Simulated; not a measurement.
Y₂SiO₅, 64 atoms, a = 14.41 Å, b = 6.71 Å, c = 10.36 Å, α = 90.00°, β = 122.22°, γ = 90.00°.

Space group C2/c.

Level of theory: DFT PBEsol, scalar-relativistic, plane waves, PAW.

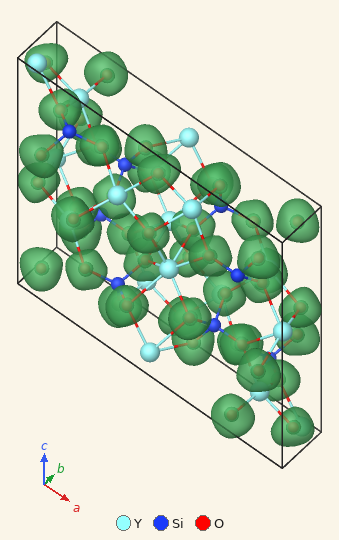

Y₂SiO₅. Isosurface of the electron localisation function at 0.65 (green), seen slightly off an axis. Only the valence region is drawn (cores and ρ < 0.01 e/Å³ removed). Sticks mark near contacts.

Question: Identify the bonds, lone pairs and shells in this picture.

Answer: At this value the surface marks out 32 regions on O in which the atom's valence shell and bonds are merged and eight regions wrapped around O (the valence shell of each), counted in one cell of 64 atoms. Regions shared between cells count once. Profiles from the grid: Si–O (1.62 Å): the ELF peaks at about 0.85 between the atoms (a short, strongly polar bond). Y–O (2.20 Å): the ELF peaks at about 0.85 in the valence shell of O, 0.6 Å from its nucleus, and drops to about 0.20 between the two atoms: an ionic contact with no shared pair.

Question: Does the calculation give a band gap?

Answer: It is gapped, with a Kohn–Sham gap of 4.8 eV at the computed k-points, an upper bound to the gap of this method.

The PBEsol single point behind this (32 atoms in its input) took 70 s on 8 threads of virtual AMD Turin (Zen 5), with a peak memory of 6.1 GiB. Command: `dft run input.yaml --threads 8 --pin off --max-ram 22528MiB --backend cpu --events-out ev --progress --plain --runs-dir out`. The host was shared, so the time is rough. The program was a development build.
